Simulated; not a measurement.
**Band-structure calculation, with input and output: CuSbPbS$_{3}$ (part 2 of 2)**

CuSbPbS$_{3}$ (Pmn2₁, 24 atoms in the cell); DFT PBE, scalar-relativistic, plane waves, PAW, no spin polarisation; cutoff 420 eV, 4×4×4 k-mesh, Gaussian smearing of 0.02 eV. The structure derives from an entry of the Crystallography Open Database.

Geometry of the input (Å; fractional positions):
```
7.8510  0.0000  0.0000
0.0000  8.3089  0.0000
0.0000  0.0000  9.1004
Cu 0.2409  0.2770  0.4162
Cu 0.7591  0.2770  0.4162
Cu 0.7409  0.7230  0.9162
Cu 0.2591  0.7230  0.9162
Sb 0.5000  0.0718  0.0543
Sb 0.0000  0.9282  0.5543
Sb 0.0000  0.5093  0.1581
Sb 0.5000  0.4907  0.6581
Pb 0.0000  0.0725  1.0038
Pb 0.5000  0.9275  0.5038
Pb 0.5000  0.5472  0.1793
Pb 0.0000  0.4528  0.6793
S  0.0000  0.2409  0.2762
S  0.5000  0.7591  0.7762
S  0.5000  0.2269  0.2907
S  0.0000  0.7731  0.7907
S  0.2362  0.1126  0.6251
S  0.7638  0.1126  0.6251
S  0.7362  0.8874  0.1251
S  0.2638  0.8874  0.1251
S  0.2647  0.5521  0.4834
S  0.7353  0.5521  0.4834
S  0.7647  0.4479  0.9834
S  0.2353  0.4479  0.9834
```

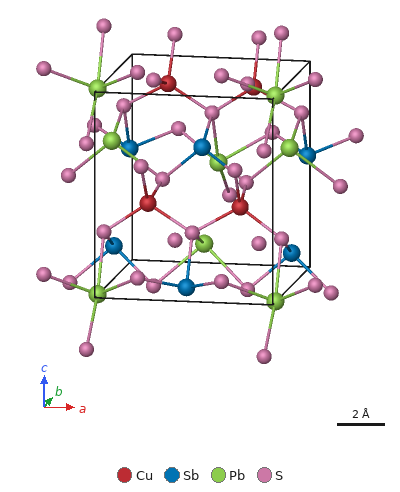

*The structure as given in the input (ball-and-stick view of the cell of the calculation, seen slightly off an axis; bonded neighbours outside the cell are drawn too).*

### The program's output, continued
```
  k-point 0: bands = ["-104.0627", "-104.0627", "-104.0627", "-104.0627", "-61.5054", "-61.5054", "-61.5052", "-61.5052", "-61.4521", "-61.4521", "-61.4521", "-61.4520", "-61.4137", "-61.4137", "-61.4137", "-61.4137", "-22.1306", "-22.1304", "-22.1280", "-22.1280", "-22.0812", "-22.0812", "-22.0810", "-22.0810", "-22.0561", "-22.0560", "-22.0494", "-22.0494", "-22.0164", "-22.0164", "-22.0138", "-22.0138", "-22.0063", "-22.0063", "-21.9750", "-21.9750", "-9.6081", "-9.5905", "-9.5870", "-9.5848",
      "-9.5800", "-9.5780", "-9.5683", "-9.5666", "-9.5624", "-9.5589", "-9.5407", "-9.5398", "-9.5398", "-9.5392", "-9.5323", "-9.5319", "-9.5132", "-9.5115", "-9.5081", "-9.5078", "-6.7129", "-6.1818", "-5.9562", "-5.9089", "-5.5264", "-5.2964", "-5.2713", "-5.2221", "-5.0363", "-4.9358", "-4.8890", "-4.8350", "-1.5750", "-1.5072", "-1.4843", "-1.2370", "-0.9659", "-0.7483", "-0.5492", "0.3173", "2.0759", "2.4000", "2.4703", "2.5639",
      "2.5941", "2.8924", "3.0338", "3.1289", "3.2637", "3.4151", "3.5753", "3.7248", "3.7616", "3.8273", "3.9079", "4.0702", "4.1635", "4.2567", "4.3199", "4.3327", "4.3508", "4.4452", "4.4561", "4.5797", "4.5819", "4.6747", "4.7600", "4.8201", "4.8728", "4.8917", "5.1032", "5.1595", "5.4187", "5.4748", "5.6380", "5.8166", "5.8435", "5.9265", "5.9849", "6.0253", "6.0556", "6.0638", "6.0698", "6.1991",
      "6.3150", "6.3494", "6.4737", "6.5119", "6.5382", "6.7001", "6.7053", "6.8555", "6.9534", "7.1085", "7.2683", "7.4812", "8.1751", "8.2645", "8.8359", "8.9461", "9.1640", "9.2663", "9.4256", "9.5443", "9.6099", "9.7040", "9.9581", "10.1090", "10.1281", "10.4366", "10.6421", "10.7157", "10.7801", "10.9109", "10.9742", "11.1516", "11.5213", "11.6467", "11.8693", "11.8958", "12.1901", "12.2440", "12.3400", "12.4901",
      "12.7768", "13.3950", "13.4481", "13.7215", "13.8491", "13.9540", "13.9863", "14.3686", "14.4484", "14.7287", "14.7321", "14.9166", "15.0352", "15.1167", "15.1229", "15.3940", "15.4386", "15.5486", "15.6891", "15.9125", "15.9359", "16.0478", "16.0643", "16.3237", "16.4443", "16.4895", "16.4985", "16.6990", "16.7742", "16.8000", "16.9261", "17.0036"]
  k-point 1: bands = ["-104.0627", "-104.0627", "-104.0627", "-104.0627", "-61.5054", "-61.5054", "-61.5052", "-61.5052", "-61.4521", "-61.4521", "-61.4521", "-61.4520", "-61.4137", "-61.4137", "-61.4137", "-61.4137", "-22.1306", "-22.1304", "-22.1280", "-22.1280", "-22.0812", "-22.0812", "-22.0810", "-22.0810", "-22.0561", "-22.0560", "-22.0494", "-22.0494", "-22.0164", "-22.0164", "-22.0138", "-22.0138", "-22.0063", "-22.0063", "-21.9750", "-21.9750", "-9.6057", "-9.5933", "-9.5865", "-9.5850",
      "-9.5796", "-9.5782", "-9.5682", "-9.5670", "-9.5617", "-9.5592", "-9.5405", "-9.5399", "-9.5395", "-9.5391", "-9.5325", "-9.5322", "-9.5130", "-9.5117", "-9.5080", "-9.5078", "-6.6588", "-6.3030", "-5.9484", "-5.9172", "-5.3983", "-5.2971", "-5.2754", "-5.1957", "-5.0642", "-4.9988", "-4.8814", "-4.8433", "-1.5606", "-1.4834", "-1.3957", "-1.2803", "-1.0062", "-0.8090", "-0.4367", "0.1516", "2.1676", "2.4893", "2.5662", "2.6457",
      "2.6578", "2.7290", "3.0385", "3.1056", "3.2517", "3.2975", "3.5614", "3.7959", "3.8557", "3.8775", "3.9324", "4.0629", "4.1060", "4.1678", "4.3307", "4.3352", "4.3493", "4.4694", "4.4704", "4.5375", "4.5451", "4.6040", "4.7873", "4.7891", "4.8307", "4.8369", "5.0319", "5.2017", "5.3692", "5.4528", "5.5349", "5.7348", "5.8029", "5.8329", "5.9207", "5.9831", "6.0493", "6.0527", "6.0773", "6.1873",
      "6.3655", "6.4736", "6.4856", "6.5342", "6.6167", "6.6855", "6.7946", "6.8191", "7.0606", "7.1577", "7.1705", "7.4261", "8.4731", "8.4817", "9.0581", "9.1689", "9.2056", "9.3281", "9.3823", "9.6374", "9.6737", "9.8425", "9.8783", "10.1965", "10.2176", "10.2664", "10.5206", "10.5723", "10.6856", "10.8281", "10.8822", "11.0289", "11.4397", "11.5350", "11.7606", "11.8590", "12.0755", "12.0952", "12.3988", "12.4573",
      "13.0266", "13.2782", "13.6194", "13.6481", "13.6595", "14.0792", "14.1947", "14.2261", "14.4814", "14.5881", "14.6227", "14.8336", "14.9705", "14.9972", "15.0011", "15.2122", "15.2542", "15.5726", "15.6143", "15.8894", "15.9079", "16.0662", "16.0924", "16.1027", "16.2882", "16.3768", "16.6085", "16.7390", "16.8635", "17.0137", "17.0881", "17.1208"]
  k-point 2: bands = ["-104.0627", "-104.0627", "-104.0627", "-104.0627", "-61.5054", "-61.5054", "-61.5052", "-61.5052", "-61.4521", "-61.4521", "-61.4521", "-61.4521", "-61.4137", "-61.4137", "-61.4137", "-61.4137", "-22.1305", "-22.1305", "-22.1280", "-22.1280", "-22.0812", "-22.0812", "-22.0810", "-22.0810", "-22.0560", "-22.0560", "-22.0494", "-22.0494", "-22.0164", "-22.0164", "-22.0138", "-22.0138", "-22.0063", "-22.0063", "-21.9750", "-21.9750", "-9.5996", "-9.5996", "-9.5857", "-9.5857",
      "-9.5789", "-9.5789", "-9.5679", "-9.5679", "-9.5603", "-9.5603", "-9.5402", "-9.5402", "-9.5391", "-9.5391", "-9.5325", "-9.5325", "-9.5123", "-9.5123", "-9.5079", "-9.5079", "-6.5074", "-6.5074", "-5.9317", "-5.9317", "-5.2962", "-5.2962", "-5.1668", "-5.1668", "-5.1308", "-5.1308", "-4.8627", "-4.8627", "-1.4921", "-1.4921", "-1.3227", "-1.3227", "-0.9577", "-0.9577", "-0.1701", "-0.1701", "2.3841", "2.3841", "2.6268", "2.6268",
      "2.8903", "2.8903", "3.0023", "3.0023", "3.1143", "3.1143", "3.7336", "3.7336", "3.8759", "3.8759", "3.9708", "3.9708", "4.1322", "4.1322", "4.3382", "4.3382", "4.3468", "4.3468", "4.4755", "4.4755", "4.6433", "4.6433", "4.7216", "4.7216", "4.9047", "4.9047", "5.1004", "5.1004", "5.3067", "5.3067", "5.4863", "5.4863", "5.8102", "5.8102", "5.9302", "5.9302", "6.0474", "6.0474", "6.1474", "6.1474",
      "6.3779", "6.3779", "6.5748", "6.5748", "6.6792", "6.6792", "6.9106", "6.9106", "7.0826", "7.0826", "7.2919", "7.2919", "8.9678", "8.9678", "8.9937", "8.9937", "9.4619", "9.4619", "9.6026", "9.6026", "9.7155", "9.7155", "10.0098", "10.0098", "10.1195", "10.1195", "10.5556", "10.5556", "10.7266", "10.7266", "10.9872", "10.9872", "11.3744", "11.3744", "11.4272", "11.4272", "11.9927", "11.9927", "12.7388", "12.7388",
      "13.0191", "13.0191", "13.4067", "13.4067", "14.0260", "14.0260", "14.3586", "14.3586", "14.5861", "14.5861", "14.6315", "14.6315", "14.9063", "14.9063", "14.9463", "14.9463", "15.2098", "15.2098", "15.6759", "15.6759", "15.9773", "15.9773", "16.2440", "16.2440", "16.2481", "16.2481", "16.5608", "16.5608", "16.8258", "16.8258", "17.2740", "17.2740"]
  k-point 26: bands = ["-104.0627", "-104.0627", "-104.0627", "-104.0627", "-61.5053", "-61.5053", "-61.5052", "-61.5052", "-61.4521", "-61.4521", "-61.4521", "-61.4521", "-61.4137", "-61.4137", "-61.4137", "-61.4137", "-22.1305", "-22.1305", "-22.1280", "-22.1280", "-22.0812", "-22.0812", "-22.0810", "-22.0810", "-22.0560", "-22.0560", "-22.0494", "-22.0494", "-22.0164", "-22.0164", "-22.0138", "-22.0138", "-22.0063", "-22.0063", "-21.9750", "-21.9750", "-9.6015", "-9.6015", "-9.5835", "-9.5835",
      "-9.5801", "-9.5801", "-9.5662", "-9.5662", "-9.5608", "-9.5608", "-9.5411", "-9.5411", "-9.5393", "-9.5393", "-9.5320", "-9.5320", "-9.5125", "-9.5125", "-9.5077", "-9.5077", "-6.2645", "-6.2645", "-6.0099", "-6.0099", "-5.6110", "-5.6110", "-5.2808", "-5.2808", "-4.9835", "-4.9835", "-4.9081", "-4.9081", "-1.2849", "-1.2849", "-1.0943", "-1.0943", "-0.6980", "-0.6980", "-0.3549", "-0.3549", "2.3127", "2.3127", "2.5342", "2.5342",
      "2.8290", "2.8290", "2.9139", "2.9139", "3.2032", "3.2032", "3.2620", "3.2620", "3.7827", "3.7827", "3.8282", "3.8282", "3.9981", "3.9981", "4.1935", "4.1935", "4.2653", "4.2653", "4.5060", "4.5060", "4.6274", "4.6274", "4.7693", "4.7693", "5.2470", "5.2470", "5.3437", "5.3437", "5.4190", "5.4190", "5.6317", "5.6317", "5.8123", "5.8123", "5.8875", "5.8875", "6.1011", "6.1011", "6.2172", "6.2172",
      "6.4729", "6.4729", "6.5526", "6.5526", "6.6492", "6.6492", "6.7695", "6.7695", "6.8583", "6.8583", "7.0015", "7.0015", "8.8154", "8.8154", "9.1435", "9.1435", "9.4086", "9.4086", "9.4983", "9.4983", "9.8054", "9.8054", "10.0371", "10.0371", "10.5093", "10.5093", "10.6523", "10.6523", "11.0320", "11.0320", "11.2562", "11.2562", "11.5871", "11.5871", "11.7681", "11.7681", "12.8901", "12.8901", "13.0304", "13.0304",
      "13.4431", "13.4431", "13.5499", "13.5499", "13.6401", "13.6401", "13.7654", "13.7654", "14.3401", "14.3401", "14.4196", "14.4196", "14.8107", "14.8107", "14.9358", "14.9358", "15.0180", "15.0180", "15.4318", "15.4318", "15.8339", "15.8339", "15.9069", "15.9069", "16.0481", "16.0481", "16.1885", "16.1885", "16.6100", "16.6100", "16.6960", "16.6960"]
--- Löwdin populations: 24 sites ---
  site symbol       q [e]
     0     Cu     18.3945
     1     Cu     18.3945
     2     Cu     18.3945
     3     Cu     18.3945
     4     Sb     14.2874
     5     Sb     14.2874
     6     Sb     14.3005
     7     Sb     14.3005
     8     Pb     13.4669
     9     Pb     13.4669
    10     Pb     13.4965
    11     Pb     13.4965
    12      S      6.5008
    13      S      6.5008
    14      S      6.5041
    15      S      6.5041
    16      S      6.4729
    17      S      6.4729
    18      S      6.4729
    19      S      6.4729
    20      S      6.4864
    21      S      6.4864
    22      S      6.4864
    23      S      6.4864
  spilling = 0.005577 (of n_electrons = 264.000000)
```

### Results in brief

```csv
quantity,value
outcome,converged
space group (tolerance 0.01 Å),Pmn2₁ (31)
electrons treated,264
free energy,−110897.4454 eV
Fermi energy,7.828 eV
gap on the k-point mesh,0.69 eV
gap on the band path,0.69 eV
pressure,0.00 GPa
largest force (length of the vector),0.005 eV/Å
hardware,"8 threads of AMD EPYC (Zen 5), 128 GiB of memory available, shared host"
wall time,2.4 min (CPU time 19 min)
peak memory,11 GiB
```

Spin–orbit coupling is left out, which matters for Pb.
